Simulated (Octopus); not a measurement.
# C (P6_3/mmc) in Octopus: reference runs

Reference runs on C: the cell as given.

The COD entry that gives the cell may itself be a prediction, so a difference from it is no test against experiment.

Program: Octopus 16.4. These are calculated values, not measurements. Logs are shortened: lines on timing, memory, paths and dates and some standing lists are left out, and cuts for length are marked.

## Step 1: The crystal as given

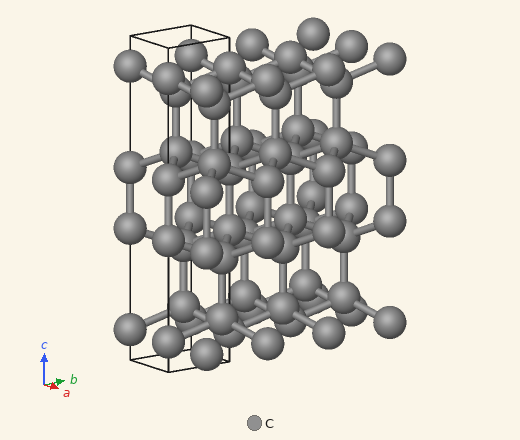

The structure, seen slightly off an axis (carbon grey).

This is a hexagonal form of diamond, not graphite.

## Step 2: Single point, PBEsol

The input, inp:

```
CalculationMode = gs
UnitsOutput = eV_Angstrom
PeriodicDimensions = 3
ExperimentalFeatures = yes
PseudopotentialSet = pseudodojo_pbesol
%LatticeParameters
 1*angstrom | 1*angstrom | 1*angstrom
%
%LatticeVectors
 2.5221 | 0 | 0
 -1.26105 | 2.1842026709 | 0
 0 | 0 | 8.2371
%
%ReducedCoordinates
 "C" | 0.6666666667 | 0.3333333333 | 0.84375
 "C" | 0.3333333333 | 0.6666666667 | 0.34375
 "C" | 0.6666666667 | 0.3333333333 | 0.65625
 "C" | 0.3333333333 | 0.6666666667 | 0.15625
 "C" | 0 | 0 | 0.90625
 "C" | 0 | 0 | 0.40625
 "C" | 0 | 0 | 0.59375
 "C" | 0 | 0 | 0.09375
%
%Spacing
 0.12610500*angstrom | 0.12610500*angstrom | 0.12672462*angstrom
%
DerivativesOrder = 8
%KPointsGrid
 12 | 12 | 4
%
KPointsUseSymmetries = yes
XCFunctional = gga_x_pbe_sol + gga_c_pbe_sol
SmearingFunction = fermi_dirac
Smearing = 0.05*eV
ExtraStates = 12
Eigensolver = chebyshev_filter
ConvRelDens = 3e-7
MaximumIter = 120
Mixing = 0.2
```

Potentials or basis: pseudodojo_pbesol (PseudoDojo 0.4, PBEsol).

Run with:

```sh
> OMP_NUM_THREADS=1 octopus > out.log
```

out.log:

```text
Running octopus

[... 13 lines left out ...]

Input: [AllElectronType = no]
Input: [PseudopotentialSet = pseudodojo_pbesol]
Reading Coordinates from ReducedCoordinates block

****************************** Species *******************************
  Species 'C'
    type             : pseudopotential
    file             : 'C.upf'
    file format      : UPF2
    valence charge   : 4.0
    atomic number    :   6
    form on file     : kleinman-bylander
    lmax             : 1
    llocal           : -1
    projectors per l : 2
    total projectors : 4
    application form : kleinman-bylander
    orbitals         :  4
    bound orbitals   :  4

**********************************************************************

***************************** Symmetries *****************************
Space group No.  194
International: P6_3/mmc
Schoenflies: D6h^4
Info: The system has    12 symmorphic symmetries that can be used.
  Index                Rotation matrix                      Fractional translations
    1 :     1   0   0     0   1   0     0   0   1      0.000000    0.000000    0.000000
    2 :    -1   0   0     0  -1   0     0   0  -1      0.000000    0.000000    0.000000
    3 :     0   1   0    -1  -1   0     0   0   1      0.000000    0.000000    0.000000
    4 :     0  -1   0     1   1   0     0   0  -1      0.000000    0.000000    0.000000
    5 :    -1  -1   0     1   0   0     0   0   1      0.000000    0.000000    0.000000
    6 :     1   1   0    -1   0   0     0   0  -1      0.000000    0.000000    0.000000
    7 :    -1  -1   0     0   1   0     0   0  -1      0.000000    0.000000    0.000000
    8 :     1   1   0     0  -1   0     0   0   1      0.000000    0.000000    0.000000
    9 :     0   1   0     1   0   0     0   0  -1      0.000000    0.000000    0.000000
   10 :     0  -1   0    -1   0   0     0   0   1      0.000000    0.000000    0.000000
   11 :     1   0   0    -1  -1   0     0   0  -1      0.000000    0.000000    0.000000
   12 :    -1   0   0     1   1   0     0   0   1      0.000000    0.000000    0.000000
Info: The system also has    12 nonsymmorphic symmetries (not used for electrons).
    1 :     1   1   0    -1   0   0     0   0   1     -0.000000    0.000000   -0.500000
    2 :    -1  -1   0     1   0   0     0   0  -1     -0.000000   -0.000000   -0.500000
    3 :    -1   0   0     0  -1   0     0   0   1     -0.000000   -0.000000   -0.500000
    4 :     1   0   0     0   1   0     0   0  -1      0.000000    0.000000   -0.500000
    5 :     0  -1   0     1   1   0     0   0   1     -0.000000   -0.000000   -0.500000
    6 :     0   1   0    -1  -1   0     0   0  -1     -0.000000   -0.000000   -0.500000
    7 :     0  -1   0    -1   0   0     0   0  -1     -0.000000   -0.000000   -0.500000
    8 :     0   1   0     1   0   0     0   0   1     -0.000000    0.000000   -0.500000
    9 :    -1   0   0     1   1   0     0   0  -1     -0.000000    0.000000   -0.500000
   10 :     1   0   0    -1  -1   0     0   0   1     -0.000000   -0.000000   -0.500000
   11 :     1   1   0     0  -1   0     0   0  -1      0.000000   -0.000000   -0.500000
   12 :    -1  -1   0     0   1   0     0   0   1     -0.000000   -0.000000   -0.500000
**********************************************************************

Input: [CurvMethod = curv_affine]
Input: [DerivativesStencil = stencil_stargeneral]

****************************** Lattice *******************************
  Lattice Vectors [A]
    2.522100    0.000000    0.000000
   -1.261050    2.184203    0.000000
    0.000000    0.000000    8.237100
  Cell volume =            45.3764 [A^3]
  Reciprocal-Lattice Vectors [A^-1]
    2.491251    1.438325   -0.000000
    0.000000    2.876649    0.000000
    0.000000   -0.000000    0.762791
  Cell angles [degree]
    alpha =   90.000
    beta  =   90.000
    gamma =  120.000
**********************************************************************

Checking if the generated full k-point grid is symmetric

    69 k-points generated from parameters :
 ---------------------------------------------------
    n =   12   12    4

    s1  =  0.00  0.00  0.00

   index |      weight  |             coordinates              |
       1 |     0.001736 |    0.000000    0.000000    0.000000  |
       2 |     0.010417 |    0.083333    0.000000    0.000000  |
       3 |     0.003472 |    0.000000    0.000000    0.250000  |
       4 |     0.010417 |    0.083333    0.083333    0.000000  |
       5 |     0.010417 |    0.083333    0.000000    0.250000  |
       6 |     0.010417 |   -0.083333    0.000000    0.250000  |
[... 61 lines left out ...]
      68 |     0.010417 |    0.500000    0.000000    0.250000  |
      69 |     0.005208 |    0.500000    0.000000    0.500000  |

Input: [SmearingFunction = fermi_dirac]
Input: [SymmetrizeDensity = yes]

******************************* States *******************************
Total electronic charge  =       32.000
Number of states         =       28
States block-size        =        4
**********************************************************************
[... 5 lines left out ...]
Simulation Box:
  Type = parallelepiped
  Lengths [A] = (   2.522,   2.522,   8.237)
Main mesh:
  Spacing [A] = ( 0.126, 0.126, 0.127)    volume/point [A^3] =      0.00175
  # inner mesh =      26000
  # total mesh =      83544
  Grid Cutoff [eV] =  2341.535126    Grid Cutoff [Ry] =   172.099673
**********************************************************************

Checking if the real-space grid is symmetric
Input: [StatesPack = yes]
Input: [StatesOrthogonalization = cholesky_serial]

**************************** Theory Level ****************************
Input: [TheoryLevel = kohn_sham]

Exchange-correlation:
  Exchange
    Perdew, Burke & Ernzerhof SOL (GGA)
    [1] J. P. Perdew, A. Ruzsinszky, G. I. Csonka, O. A. Vydrov, G. E. Scuseria, L. A. Constantin, X. Zhou, and K. Burke.,  Phys. Rev. Lett. 100, 136406 (2008)
  Correlation
    Perdew, Burke & Ernzerhof SOL (GGA)
    [1] J. P. Perdew, A. Ruzsinszky, G. I. Csonka, O. A. Vydrov, G. E. Scuseria, L. A. Constantin, X. Zhou, and K. Burke.,  Phys. Rev. Lett. 100, 136406 (2008)

**********************************************************************
[... 5 lines left out ...]
**********************************************************************

Info: FFT grid dimensions       = 20 x 20 x 65
      Total grid size           = 26000 (      0.2 MiB )
      Inefficient FFT grid. A better grid would be: 20 20 70
Input: [FilterPotentials = filter_TS]
Info: Pseudopotential for C
  Radii for localized parts:
    local part     =  1.1 A
    non-local part =  1.0 A
    orbitals       =  4.8 A

Input: [RelativisticCorrection = non_relativistic]
[... 11 lines left out ...]
      Block       2 contains       4 states:       5 -       8
      Block       3 contains       4 states:       9 -      12
      Block       4 contains       4 states:      13 -      16
      Block       5 contains       4 states:      17 -      20
      Block       6 contains       4 states:      21 -      24
      Block       7 contains       4 states:      25 -      28
Info: Ground-state allocation done.
Info: Could not find 'restart/gs' directory for restart.
[... 15 lines left out ...]
Input: [LCAOScaleFactor = 1.000]
Input: [LCAOMaximumOrbitalRadius = 10.58 A]
Info: Unnormalized total charge =     31.985684
Info: Renormalized total charge =     32.000000

** Warning:
**   Symmetrization discrepancy ratio (scalar) =  9.95072E-04

Info: Setting up Hamiltonian.
Info: Performing initial LCAO calculation with     32 orbitals.
Info: Getting Hamiltonian matrix elements.

Eigenvalues [eV]
 #st  Spin   Eigenvalue      Occupation
#k =       1, k = (  0.000000,  0.000000,  0.000000)
   1   --   -15.439200       2.000000
   2   --   -13.716912       2.000000
   3   --   -13.682853       2.000000
   4   --   -10.084109       2.000000
   5   --    -7.173732       2.000000
   6   --    -0.959796       2.000000
[... 20 lines left out ...]
  27   --    15.963363       0.000000
  28   --    15.963644       0.000000
#k =       2, k = (  0.083333,  0.000000,  0.000000)
   1   --   -15.239565       2.000000
   2   --   -13.518790       2.000000
   3   --   -13.485347       2.000000
   4   --    -9.895271       2.000000
   5   --    -6.961895       2.000000
   6   --    -0.768713       2.000000
[... 20 lines left out ...]
  27   --    16.417623       0.000000
  28   --    16.518864       0.000000
[... 67 further k-points ...]
Fermi energy =    12.589324 eV
Info: Ground-state restart information will be written to 'restart/gs'.
Info: SCF using complex wavefunctions.
Info: Starting SCF iteration.

** Warning:
**   Symmetrization discrepancy ratio (scalar) =  6.91522E-02

*********************** SCF CYCLE ITER #    1 ************************
 etot  = -1.35143191E+03 abs_ev   =  1.30E+02 rel_ev   =  1.10E+00
 ediff =        4.97E+01 abs_dens =  5.02E+00 rel_dens =  1.57E-01
Matrix vector products: 1725
Converged eigenvectors: 0

#  State  KPoint  Eigenvalue [eV]  Occupation    Error
      1       1      -15.965002    2.000000   ( 7.3E-05)
      1       3      -15.858502    2.000000   ( 7.5E-05)
      1       2      -15.797475    2.000000   ( 7.2E-05)
      1       5      -15.691143    2.000000   ( 7.6E-05)
      1       6      -15.691143    2.000000   ( 7.9E-05)
      1       9      -15.542829    2.000000   ( 1.7E-04)
      2       9      -15.536639    2.000000   ( 2.5E-04)
      1       4      -15.463443    2.000000   ( 5.8E-05)
[... 23 lines left out ...]
     28      12       55.687586    0.000000   ( 1.5E+01)
     28       5       60.072361    0.000000   ( 1.6E+01)
     28      18       61.339768    0.000000   ( 1.6E+01)
     28      16       64.651508    0.000000   ( 1.6E+01)
     28       6       68.493354    0.000000   ( 1.7E+01)
     28       3       68.920819    0.000000   ( 1.7E+01)
     28      13       76.846068    0.000000   ( 1.8E+01)
     28       9       79.946862    0.000000   ( 1.9E+01)

Density of states:

------------%--------%------------------------------------------------
-----------%%--------%%-----------------------------------------------
-----------%%-------%%%-----------------------------------------------
-----------%%%------%%%%----------------------------------------------
----------%%%%------%%%%%---------------------------------------------
-------%-%%%%%------%%%%%---------------------------------------------
----%--%%%%%%%------%%%%%---------------------------------------------
---%%%%%%%%%%%%-----%%%%%%%-------------------------------------------
--%%%%%%%%%%%%%----%%%%%%%%-------------------------------------------
-%%%%%%%%%%%%%%%---%%%%%%%%%------------------------------------------
                 ^

Fermi energy =     7.881551 eV

**********************************************************************

*********************** SCF CYCLE ITER #    2 ************************
 etot  = -1.33954853E+03 abs_ev   =  9.04E+00 rel_ev   =  8.27E-02
 ediff =        4.37E-01 abs_dens =  2.90E-01 rel_dens =  9.06E-03
Matrix vector products: 1725
Converged eigenvectors: 0
[... 163 lines left out ...]
*********************** SCF CYCLE ITER #   16 ************************
 etot  = -1.30683946E+03 abs_ev   =  7.96E-05 rel_ev   =  9.42E-07
 ediff =        3.56E-06 abs_dens =  2.85E-06 rel_dens =  8.90E-08
Matrix vector products: 1725
Converged eigenvectors: 0

#  State  KPoint  Eigenvalue [eV]  Occupation    Error
      1       1      -15.179982    2.000000   ( 3.8E-08)
      1       3      -15.071342    2.000000   ( 4.6E-08)
      1       2      -15.008965    2.000000   ( 3.8E-08)
      1       6      -14.900476    2.000000   ( 4.6E-08)
      1       5      -14.900476    2.000000   ( 4.6E-08)
      1       9      -14.746109    2.000000   ( 5.9E-08)
      2       9      -14.746039    2.000000   ( 5.9E-08)
      1       4      -14.667824    2.000000   ( 4.5E-08)
[... 23 lines left out ...]
     27      69       22.030561    0.000000   ( 2.0E-02)
     28      69       22.031060    0.000000   ( 2.2E-02)
     28      53       22.456278    0.000000   ( 2.9E-02)
     28      52       22.457383    0.000000   ( 3.1E-02)
     28      58       22.704005    0.000000   ( 4.2E-02)
     28      49       22.730658    0.000000   ( 2.6E-02)
     28      68       22.906027    0.000000   ( 3.0E-02)
     28      66       23.225109    0.000000   ( 4.0E-02)

Density of states:

-------------------------------%---------------------%----------------
---------------------------%---%---------------------%%%--------------
---------------------------%--%%%-------------------%%%%-%%%----------
---------------------------%-%%%%%---------------%%%%%%%%%%%-%--------
------------------------%-%%%%%%%%---------------%%%%%%%%%%%-%--------
------------------%--%-%%%%%%%%%%%%--------------%%%%%%%%%%%-%--------
---------%-%-%---%%%-%%%%%%%%%%%%%%-------------%%%%%%%%%%%%%%%%------
------%%%%%%-%%%%%%%%%%%%%%%%%%%%%%%------------%%%%%%%%%%%%%%%%------
----%%%%%%%%%%%%%%%%%%%%%%%%%%%%%%%%%%----------%%%%%%%%%%%%%%%%%%----
-%%%%%%%%%%%%%%%%%%%%%%%%%%%%%%%%%%%%%---------%%%%%%%%%%%%%%%%%%%%-%-
                                           ^

Fermi energy =     8.888906 eV

**********************************************************************

Info: SCF converged in   16 iterations

** Warning:
**   Some of the states are not fully converged!

Info: Number of matrix-vector products:      27600
Info: Finished writing information to 'restart/gs'.

Octopus emitted 19 warnings.
```

Wall time 15 min (1 thread of Arm Neoverse V2, shared host); peak memory 2.7 GiB.

Results:

* Free energy: -1306.8395 eV
* Largest force: 0.331 eV/Å
* Band gap on the k mesh: 4.32 eV, indirect (least direct gap 5.15 eV)

Forces on the atoms (eV/Å):
```
C    0.000  0.000  0.324
C    0.000  0.000  0.324
C    0.000  0.000 -0.324
C    0.000  0.000 -0.324
C    0.000  0.000  0.331
C    0.000  0.000  0.331
C    0.000  0.000 -0.331
C    0.000  0.000 -0.331
```
